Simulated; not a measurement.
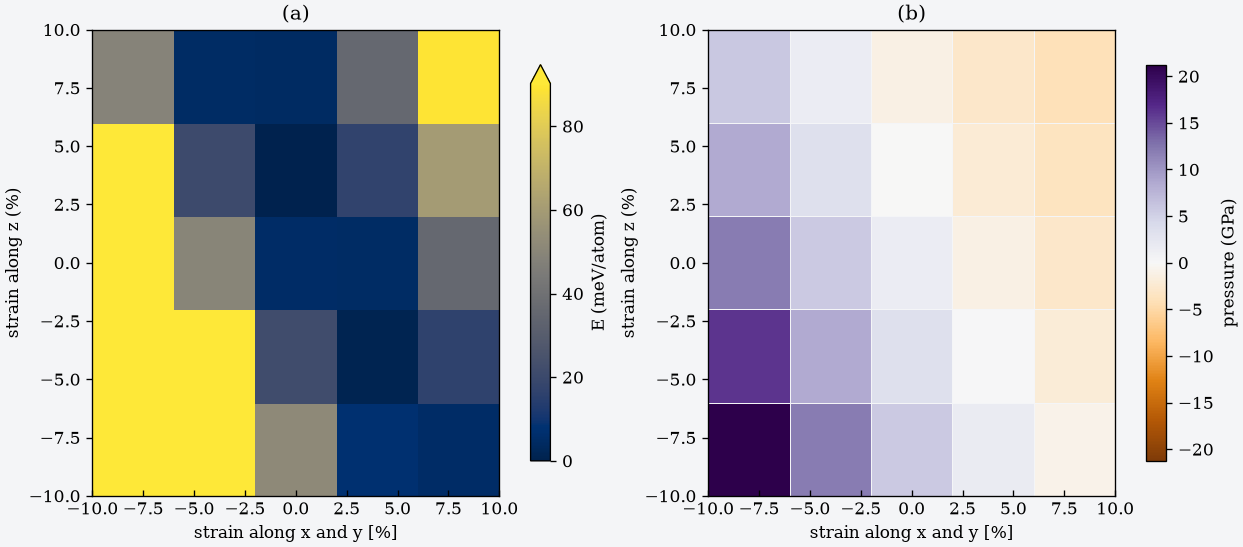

In (Im-3m, No. 229; 1 atom in the cell). 
- The cell is strained homogeneously, by one strain along x and y and another along z, with fractional coordinates fixed (x, y and z along the cube axes).
- Coordinates scanned: (1) strain along x and y; (2) strain along z.
- The scan uses a 5 × 5 grid.
- Points are written as (first, second).
- Energies: meV/atom, counted from the lowest grid point.
- The reference cell is the one listed in the database, not relaxed at this level.
- The calculation used an electronic-structure code, DFT PBE, scalar-relativistic, plane waves, PAW. Settings: cutoff 420 eV, k-mesh 18×18×18, gaussian smearing 0.15 eV, no spin polarisation.

Panel (a) is the energy; panel (b) is the computed pressure, in GPa.

The picture shows one coloured cell a grid point, one colour for all values above the top of the scale.

Question: How does the pressure vary over the map, and what is it at the lowest grid point?

Answer: It runs from −4.0 GPa at (8 %, 8 %) to 21.3 GPa at (−8 %, −8 %). At the lowest grid point, (0 %, 4 %), it is 0.0 GPa.
